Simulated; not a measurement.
**Two runs on AlCu3**

System: AlCu3 (Pm-3m, 4 atoms in the cell).
Method of the first run: DFT r2SCAN, scalar-relativistic, plane waves, PAW, no spin polarisation.

The structure derives from a Materials Project entry. Text and figures count atoms from 1; the logs count them from 0 in places.

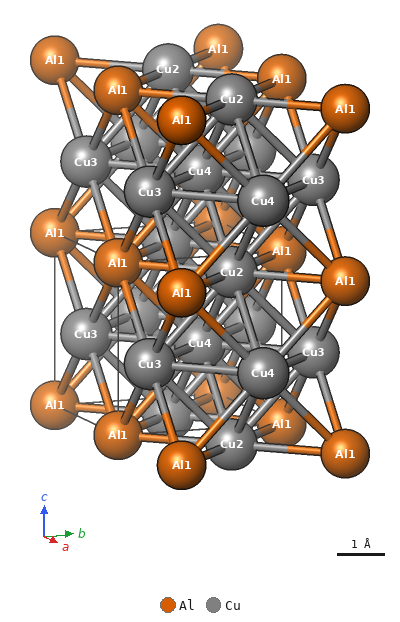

Figure 1. The structure as given in the input (ball-and-stick view of the cell of the calculation, repeated 2 × 1 × 2, seen slightly off an axis; atoms are numbered from 1 in the order of the input). An atom can appear more than once, as a periodic image.

## Input, the first run
```yaml
crystal:
  lattice:
    - [3.7593745829, 0.0, 0.0]
    - [0.0, 3.7593745829, 0.0]
    - [0.0, 0.0, 3.7593745829]
  atoms:
    - { symbol: Al, position: [0.0, 0.0, 0.0] }
    - { symbol: Cu, position: [0.5, 0.5, 0.0] }
    - { symbol: Cu, position: [0.5, 0.0, 0.5] }
    - { symbol: Cu, position: [0.0, 0.5, 0.5] }
basis:
  ecutwfc: 500
kpoints:
  mp_grid: { grid: [12, 12, 12] }
hamiltonian:
  xc: r2scan
scf:
  occupations: { method: gaussian, width: 0.1 }
output:
  forces: true
  stress: true
  eigenvalues: true
  write_density: true
  write_potential: true
  elf: true
  volumetric_format: npy
```

Launched with:
```bash
dft run input.yaml --threads 1 --pin off --max-ram 2560MiB --backend cpu --events-out ev --progress --plain --runs-dir out
```

Hardware: 1 thread of Intel Xeon @ 2.50GHz (Skylake/Cascade Lake), 189 GiB of memory available, shared host.

## Output, shortened to warnings, some set-up lines, iterations and results (the first run)
```
Basis set: ecut = 500 eV, 1357 PW (Γ), exchange–correlation on 120×120×120 points (64 copies of the dense FFT grid, shifted against one another)
Symmetry: 48 space group operations
k-points: 84 of 1728
Initial density: superposition of atomic densities (neutral atoms: chi_scale 0, normalization atom), corrected by the library's trained network
[...]
SCF iter   1: F=—  HF=-20434.772923 eV  |F-HF|=—  |Δ(HF+E_count)|=         —  Δρ=3.88e-2  dr2=4.97e-1  dr2_τ=6.60e-3  ethr=1.77e-3  ⟨swp⟩=5.3  Hψ=10547  notcnv=0  defer=30
SCF iter   2: F=—  HF=-20434.748956 eV  |F-HF|=—  |Δ(HF+E_count)|=   2.40e-2  Δρ=1.81e-2  dr2=7.59e-2  dr2_τ=4.01e-3  ethr=8.28e-4  ⟨swp⟩=2.1  Hψ=5472  notcnv=0  defer=115
SCF iter   3: F=—  HF=-20434.705009 eV  |F-HF|=—  |Δ(HF+E_count)|=   4.39e-2  Δρ=7.94e-3  dr2=3.04e-2  dr2_τ=1.23e-4  ethr=1.27e-4  ⟨swp⟩=2.0  Hψ=5368  notcnv=0  defer=115
SCF iter   4: F=—  HF=-20434.697292 eV  |F-HF|=—  |Δ(HF+E_count)|=   7.72e-3  Δρ=1.31e-3  dr2=1.16e-3  dr2_τ=1.64e-5  ethr=5.06e-5  ⟨swp⟩=1.2  Hψ=3727  notcnv=0  defer=113
SCF iter   5: F=—  HF=-20434.697878 eV  |F-HF|=—  |Δ(HF+E_count)|=   5.86e-4  Δρ=5.63e-4  dr2=3.07e-4  dr2_τ=2.37e-6  ethr=1.93e-6  ⟨swp⟩=2.0  Hψ=4489  notcnv=0  defer=113
SCF iter   6: F=—  HF=-20434.697817 eV  |F-HF|=—  |Δ(HF+E_count)|=   6.09e-5  Δρ=2.88e-4  dr2=4.32e-5  dr2_τ=1.45e-7  ethr=5.12e-7  ⟨swp⟩=2.1  Hψ=4330  notcnv=0  defer=113
SCF iter   7: F=—  HF=-20434.697808 eV  |F-HF|=—  |Δ(HF+E_count)|=   9.16e-6  Δρ=5.16e-5  dr2=9.02e-7  dr2_τ=7.58e-9  ethr=7.20e-8  ⟨swp⟩=2.0  Hψ=4130  notcnv=0  defer=113
SCF iter   8: F=-20434.697808 eV  HF=-20434.697808 eV  |F-HF|=1.49e-8  |Δ(HF+E_count)|=   1.80e-7  Δρ=8.63e-6  dr2=4.13e-8  dr2_τ=2.43e-10  ethr=1.67e-10  ⟨swp⟩=12.1  …
SCF 1 converged in 8 iterations: F = -20434.697808 eV  dr2 = 4.13e-8
SCF converged after 8 iterations
Free energy (F): -20434.697808 eV
Harris-Foulkes:  -20434.697808 eV  (|F-HF|=1.49e-8)
Internal energy: -20434.693762 eV  (E = F + TS)
E sigma→0 (E₀):  -20434.695785 eV
Entropy (-TS):   -0.004046 eV (-1.011 meV/atom)
Fermi energy:    13.451715 eV
--- Per-component energies (eV) ---
  E_band       = -1323.944479
  E_kinetic    = 919.188036
  E_local      = -14457.301379  (includes V_loc(G=0)·N_el)
  E_nonlocal   = 1194.149132
  E_hartree    = 6436.047949
  E_xc         = -286.746166
  E_vxc        = -403.827945  (∫ρ·V_xc dr)
  E_paw        = -5507.270102  (= ΣΔE_a)
  E_vpaw       = -1476.714455  (= ΣTr[D̂ρ^β])
  E_aug_tail   = 0.000431  (compensation charges beyond the density's cutoff)
  E_vtau       = 28.445489  (kinetic-family band-sum trace: ∫τ·v_τ [+ j·A + Jᵃ·Aᵃ] dr)
  E_ewald      = -8731.798229
  E_core_change = -0.963432  (= ΣΔE_core)
  E_smearing   = -0.004046  (= −TS)
  E_closure    = 0.000000  (closes the sum)
  Σ components = -20434.697808   (vs F -20434.697808, Δ=0.00e0)
--- Forces (eV/Å), atoms counted from 1 ---
  atom   1  Al    -0.00000000     0.00000000     0.00000000
  atom   2  Cu    -0.00000000     0.00000000     0.00000000
  atom   3  Cu    -0.00000000    -0.00000000    -0.00000000
  atom   4  Cu     0.00000000     0.00000000     0.00000000
  max |Σ_I F_I| component: 7.49e-29 eV/Å
--- Stress (GPa, compression-positive) ---
      -11.483487       0.000000       0.000000
        0.000000     -11.483487       0.000000
        0.000000       0.000000     -11.483487
  P = ⅓ Tr σ = -11.4835 GPa (-114.835 kbar)
```

For the second run the input was changed thus:
```diff
-    - [3.7593745829, 0.0, 0.0]
-    - [0.0, 3.7593745829, 0.0]
-    - [0.0, 0.0, 3.7593745829]
+    - [3.529109794, 0.0, 0.0]
+    - [0.0, 3.529109794, 0.0]
+    - [0.0, 0.0, 3.529109794]
```

Predict how the results change.

With the same functional and potentials, the second run lies 7.9 meV per atom higher. The pressure goes from −11.48 to 17.81 GPa. The volume per atom goes from 13.28 to 10.99 Å³. The number of SCF iterations is the same. The plane waves at Γ go from 1357 to 1141.

## Output, shortened to warnings, some set-up lines, iterations and results (the second run)
```
Basis set: ecut = 500 eV, 1141 PW (Γ), exchange–correlation on 108×108×108 points (64 copies of the dense FFT grid, shifted against one another)
Symmetry: 48 space group operations
k-points: 84 of 1728
Initial density: superposition of atomic densities (neutral atoms: chi_scale 0, normalization atom), corrected by the library's trained network
[...]
SCF iter   1: F=—  HF=-20434.718171 eV  |F-HF|=—  |Δ(HF+E_count)|=         —  Δρ=3.83e-2  dr2=3.80e-1  dr2_τ=1.04e-2  ethr=1.77e-3  ⟨swp⟩=5.3  Hψ=10824  notcnv=0  defer=22
SCF iter   2: F=—  HF=-20434.703766 eV  |F-HF|=—  |Δ(HF+E_count)|=   1.44e-2  Δρ=1.58e-2  dr2=4.74e-2  dr2_τ=3.51e-3  ethr=6.34e-4  ⟨swp⟩=2.0  Hψ=5475  notcnv=0  defer=116
SCF iter   3: F=—  HF=-20434.671802 eV  |F-HF|=—  |Δ(HF+E_count)|=   3.20e-2  Δρ=8.27e-3  dr2=2.29e-2  dr2_τ=1.06e-4  ethr=7.91e-5  ⟨swp⟩=2.0  Hψ=5696  notcnv=0  defer=116
SCF iter   4: F=—  HF=-20434.666006 eV  |F-HF|=—  |Δ(HF+E_count)|=   5.80e-3  Δρ=1.14e-3  dr2=6.39e-4  dr2_τ=2.16e-5  ethr=3.82e-5  ⟨swp⟩=1.4  Hψ=3736  notcnv=0  defer=116
SCF iter   5: F=—  HF=-20434.666417 eV  |F-HF|=—  |Δ(HF+E_count)|=   4.11e-4  Δρ=5.93e-4  dr2=1.89e-4  dr2_τ=1.59e-6  ethr=1.07e-6  ⟨swp⟩=2.0  Hψ=4470  notcnv=0  defer=116
SCF iter   6: F=—  HF=-20434.666388 eV  |F-HF|=—  |Δ(HF+E_count)|=   2.98e-5  Δρ=2.29e-4  dr2=2.05e-5  dr2_τ=1.04e-7  ethr=3.15e-7  ⟨swp⟩=2.1  Hψ=4196  notcnv=0  defer=116
SCF iter   7: F=—  HF=-20434.666375 eV  |F-HF|=—  |Δ(HF+E_count)|=   1.30e-5  Δρ=3.63e-5  dr2=4.38e-7  dr2_τ=4.99e-9  ethr=3.42e-8  ⟨swp⟩=2.0  Hψ=3831  notcnv=0  defer=116
SCF iter   8: F=-20434.666375 eV  HF=-20434.666375 eV  |F-HF|=4.41e-9  |Δ(HF+E_count)|=   6.64e-8  Δρ=6.92e-6  dr2=2.03e-8  dr2_τ=1.66e-10  ethr=1.67e-10  ⟨swp⟩=11.3  …
SCF 1 converged in 8 iterations: F = -20434.666375 eV  dr2 = 2.03e-8
SCF converged after 8 iterations
Free energy (F): -20434.666375 eV
Harris-Foulkes:  -20434.666375 eV  (|F-HF|=4.41e-9)
Internal energy: -20434.660660 eV  (E = F + TS)
E sigma→0 (E₀):  -20434.663517 eV
Entropy (-TS):   -0.005715 eV (-1.429 meV/atom)
Fermi energy:    17.113077 eV
--- Per-component energies (eV) ---
  E_band       = -1142.266994
  E_kinetic    = 930.131544
  E_local      = -13500.229415  (includes V_loc(G=0)·N_el)
  E_nonlocal   = 1187.968869
  E_hartree    = 6043.741387
  E_xc         = -293.825905
  E_vxc        = -414.530501  (∫ρ·V_xc dr)
  E_paw        = -5499.959917  (= ΣΔE_a)
  E_vpaw       = -1462.443383  (= ΣTr[D̂ρ^β])
  E_aug_tail   = 0.000458  (compensation charges beyond the density's cutoff)
  E_vtau       = 29.339788  (kinetic-family band-sum trace: ∫τ·v_τ [+ j·A + Jᵃ·Aᵃ] dr)
  E_ewald      = -9301.524249
  E_core_change = -0.963432  (= ΣΔE_core)
  E_smearing   = -0.005715  (= −TS)
  E_closure    = -0.000000  (closes the sum)
  Σ components = -20434.666375   (vs F -20434.666375, Δ=0.00e0)
--- Forces (eV/Å), atoms counted from 1 ---
  atom   1  Al    -0.00000000     0.00000000     0.00000000
  atom   2  Cu     0.00000000     0.00000000     0.00000000
  atom   3  Cu     0.00000000    -0.00000000     0.00000000
  atom   4  Cu     0.00000000     0.00000000     0.00000000
  max |Σ_I F_I| component: 2.47e-28 eV/Å
--- Stress (GPa, compression-positive) ---
       17.814229      -0.000000       0.000000
       -0.000000      17.814229       0.000000
        0.000000       0.000000      17.814229
  P = ⅓ Tr σ = 17.8142 GPa (178.142 kbar)
```

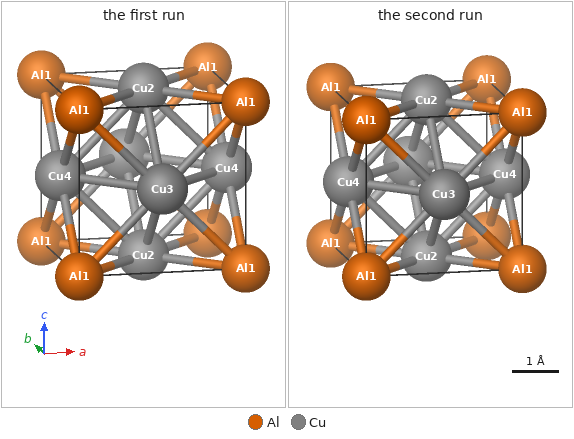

Figure 2. The two input geometries at one scale (ball-and-stick view of the cell of the calculation, seen slightly off an axis). The atoms keep their places relative to the cell (all moves are under 0.005 Å). The volume changes by −17.3 %, with a = b = c 3.759 → 3.529 Å (−6.1 %). Among the contacts that change: Al1–Cu2 2.658 → 2.495 Å, Cu2–Cu3 2.658 → 2.495 Å.

## The two runs side by side

| quantity | the first run | the second run |
| --- | --- | --- |
| outcome | converged | converged |
| free energy per atom (eV) | −5108.6745 | −5108.6666 |
| energy per atom, smearing taken to zero (eV) | −5108.6739 | −5108.6659 |
| gap on the mesh (eV) | 0.00 | 0.00 |
| pressure (GPa) | −11.48 | 17.81 |
| volume per atom (Å³) | 13.28 | 10.99 |
| largest force (eV/Å) | 0.000 | 0.000 |
| SCF iterations | 8 | 8 |
| irreducible k-points | 84 | 84 |
| plane waves at Γ | 1357 | 1141 |
| wall time (shared host) | 38 s | 33 s |

For the first run: The cell is under a tension of 11.5 GPa at this level, so it is not at its volume of zero pressure. For the second run: The cell is under a pressure of 17.8 GPa at this level, so it is not at its volume of zero pressure.
